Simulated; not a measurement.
# Al2O3: 5 runs along one coordinate

System: Al2O3 (10 atoms in the cell).
Method: DFT LDA, scalar-relativistic, plane waves, PAW, no spin polarisation.

The 5 runs differ only in the geometry, by a strain of the cell at fixed fractional positions. Against run 3, the strain is εxx = η and εyy = η. The structure derives from a Materials Project entry.

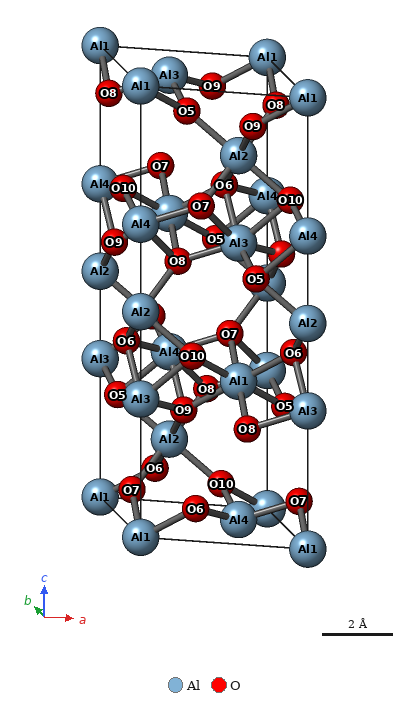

Figure 1. The structure of run 3 (ball-and-stick view of the cell 3 times as large as that of the calculation, set on its symmetry axes, seen slightly off an axis; atoms are numbered from 1 in the order of the input). An atom can appear more than once, as a periodic image.

## Input of run 3
```yaml
crystal:
  lattice:
    - [2.4930194445, 1.4393454474, 4.430900168]
    - [-2.4930194445, 1.4393454474, 4.430900168]
    - [0.0, -2.8786908948, 4.430900168]
  atoms:
    - { symbol: Al, position: [0.0, 0.0, 0.0] }
    - { symbol: Al, position: [0.5, 0.5, 0.5] }
    - { symbol: Al, position: [0.6936681845, 0.6936681845, 0.6936681845] }
    - { symbol: Al, position: [0.3063318155, 0.3063318155, 0.3063318155] }
    - { symbol: O, position: [0.3955187886, 0.1086829038, 0.7208539105] }
    - { symbol: O, position: [0.8913170962, 0.2791460895, 0.6044812114] }
    - { symbol: O, position: [0.2791460895, 0.6044812114, 0.8913170962] }
    - { symbol: O, position: [0.7208539105, 0.3955187886, 0.1086829038] }
    - { symbol: O, position: [0.1086829038, 0.7208539105, 0.3955187886] }
    - { symbol: O, position: [0.6044812114, 0.8913170962, 0.2791460895] }
basis:
  ecutwfc: 420
kpoints:
  mp_grid: { grid: [6, 6, 6] }
hamiltonian:
  xc: lda
scf:
  occupations: { method: gaussian, width: 0.05 }
output:
  forces: true
  stress: true
  eigenvalues: true
  write_density: true
  write_potential: true
  elf: true
  volumetric_format: npy
```

Command:
```bash
dft run input.yaml --threads 2 --pin off --max-ram 5120MiB --backend cpu --events-out ev --progress --plain --runs-dir out
```

Lattice vectors (Å) and fractional positions of run 3:
```
   2.493019    1.439345    4.430900
  -2.493019    1.439345    4.430900
   0.000000   -2.878691    4.430900
Al  0.000000  0.000000  0.000000
Al  0.500000  0.500000  0.500000
Al  0.693668  0.693668  0.693668
Al  0.306332  0.306332  0.306332
O   0.395519  0.108683  0.720854
O   0.891317  0.279146  0.604481
O   0.279146  0.604481  0.891317
O   0.720854  0.395519  0.108683
O   0.108683  0.720854  0.395519
O   0.604481  0.891317  0.279146
```

Run 2 differs from it as follows:
```diff
-    - [2.4930194445, 1.4393454474, 4.430900168]
-    - [-2.4930194445, 1.4393454474, 4.430900168]
-    - [0.0, -2.8786908948, 4.430900168]
+    - [2.4214495083, 1.3980245255, 4.430900168]
+    - [-2.4214495083, 1.3980245255, 4.430900168]
+    - [0.0, -2.7960490509, 4.430900168]
```

## Results, with one run withheld

```csv
run,strain parameter η (%),"free energy per atom, from the lowest run given (meV)",pressure (GPa),gap on the mesh (eV)
1,−8.6124,15.77,28.34,7.20
2,−2.8708,?,?,?
3,0.0000,0.00,−18.51,4.87
4,0.7177,22.25,−20.86,4.66
5,1.4354,47.28,−23.04,4.45
```

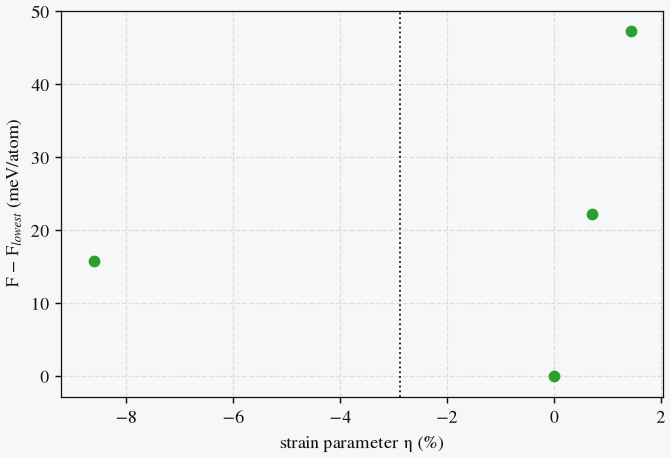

Figure 2. Free energy per atom of the runs given; the dotted line marks run 2.

Estimate the energy of run 2 from the others.

A quadratic polynomial in the coordinate, fitted to the 4 runs given, misses them by at most 0.26 meV per atom. With x = η + 1.6148, it reads F = −35.996 + 16.796 x + 3.4574 x² (meV per atom). At run 2 it gives −51.64 meV per atom, and the run itself gives −58.14. The fit has its minimum at η = −4.0438 %. The fit misses that run by 6.50 meV per atom. The gap on the mesh goes, without turning, from 7.20 eV in run 1 to 4.45 eV in run 5; run 2 has 5.74 eV. These are gaps of this functional on this mesh, which can miss the band edges; they aren't the measured gap.

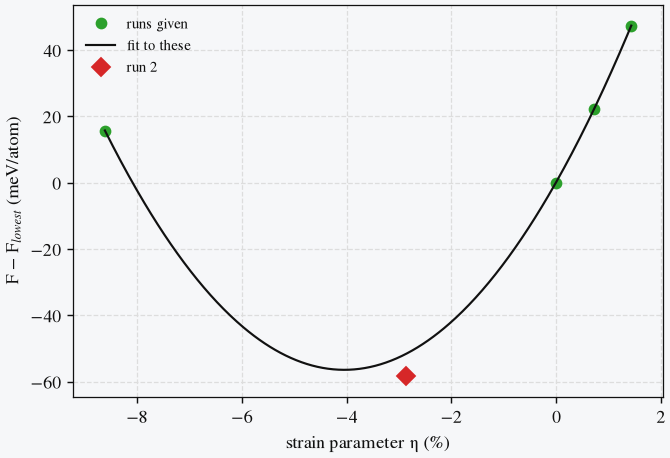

Figure 3. The fit and the withheld run.

## Output, shortened to warnings, some set-up lines, iterations and results (run 2)
```
Basis set: ecut = 420 eV, 1761 PW (Γ)
Symmetry: 6 space group operations
k-points: 40 of 216
Initial density: superposition of atomic densities (neutral atoms: chi_scale 0, normalization atom), corrected by the library's trained network
[...]
SCF iter   1: F=—  HF=-5399.023861 eV  |F-HF|=—  |Δ(HF+E_count)|=         —  Δρ=1.64e-2  dr2=2.13e-1  ethr=1.77e-3  ⟨swp⟩=7.3  Hψ=7257  notcnv=0  defer=19
SCF iter   2: F=—  HF=-5398.959959 eV  |F-HF|=—  |Δ(HF+E_count)|=   6.39e-2  Δρ=3.89e-3  dr2=5.58e-3  ethr=4.44e-4  ⟨swp⟩=2.5  Hψ=2646  notcnv=0  defer=152
SCF iter   3: F=—  HF=-5398.958310 eV  |F-HF|=—  |Δ(HF+E_count)|=   1.65e-3  Δρ=1.87e-3  dr2=1.84e-3  ethr=1.16e-5  ⟨swp⟩=2.3  Hψ=1891  notcnv=0  defer=152
SCF iter   4: F=—  HF=-5398.957666 eV  |F-HF|=—  |Δ(HF+E_count)|=   6.43e-4  Δρ=1.52e-4  dr2=1.75e-5  ethr=3.83e-6  ⟨swp⟩=2.0  Hψ=1985  notcnv=0  defer=152
SCF iter   5: F=—  HF=-5398.957668 eV  |F-HF|=—  |Δ(HF+E_count)|=   1.27e-6  Δρ=2.63e-5  dr2=3.86e-7  ethr=3.64e-8  ⟨swp⟩=2.7  Hψ=2140  notcnv=0  defer=152
SCF iter   6: F=-5398.957668 eV  HF=-5398.957668 eV  |F-HF|=4.44e-9  |Δ(HF+E_count)|=   2.48e-8  Δρ=4.37e-6  dr2=2.07e-8  ethr=2.08e-10  ⟨swp⟩=15.9  Hψ=10239  notcnv=0
SCF 1 converged in 6 iterations: F = -5398.957668 eV  dr2 = 2.07e-8
SCF converged after 6 iterations
Free energy (F): -5398.957668 eV
Harris-Foulkes:  -5398.957668 eV  (|F-HF|=4.44e-9)
Internal energy: -5398.957668 eV  (E = F + TS)
E sigma→0 (E₀):  -5398.957668 eV
Fermi energy:    9.418917 eV
--- Per-component energies (eV) ---
  E_band       = 14.758319
  E_kinetic    = 1172.829263
  E_local      = -2145.756585  (includes V_loc(G=0)·N_el)
  E_nonlocal   = 337.969655
  E_hartree    = 790.537578
  E_xc         = -602.978679
  E_vxc        = -690.608350  (∫ρ·V_xc dr)
  E_paw        = -2659.446520  (= ΣΔE_a)
  E_vpaw       = -240.768077  (= ΣTr[D̂ρ^β])
  E_aug_tail   = 0.015429  (compensation charges beyond the density's cutoff)
  E_ewald      = -2292.932204
  E_core_change = 0.804395  (= ΣΔE_core)
  E_smearing   = -0.000000  (= −TS)
  E_closure    = 0.000000  (closes the sum)
  Σ components = -5398.957668   (vs F -5398.957668, Δ=0.00e0)
--- Forces (eV/Å), atoms counted from 1 ---
  atom   1  Al     0.00000000     0.00000000     0.00000000
  atom   2  Al     0.00000000     0.00000000     0.00000000
  atom   3  Al    -0.00000000     0.00000000     0.10562541
  atom   4  Al     0.00000000    -0.00000000    -0.10562541
  atom   5  O      0.02356211     0.10994179    -0.12909047
  atom   6  O     -0.08343133     0.07537628     0.12909047
  atom   7  O      0.10699344     0.03456551     0.12909047
  atom   8  O     -0.10699344    -0.03456551    -0.12909047
  atom   9  O      0.08343133    -0.07537628    -0.12909047
  atom  10  O     -0.02356211    -0.10994179     0.12909047
  max |Σ_I F_I| component: 1.04e-17 eV/Å
--- Stress (GPa, compression-positive) ---
       -9.307809      -0.000000       0.000000
        0.000000      -9.307809       0.000000
        0.000000       0.000000      -2.675257
  P = ⅓ Tr σ = -7.0970 GPa (-70.970 kbar)
```

Time and hardware: 5 timed runs behind this (LDA single point; inputs of 10 atoms) took 3.1 to 3.6 s of wall time each (median 3.4 s), on 2 threads of AMD EPYC 7R43 (Zen 3). The hosts were shared, and the program was a development build.
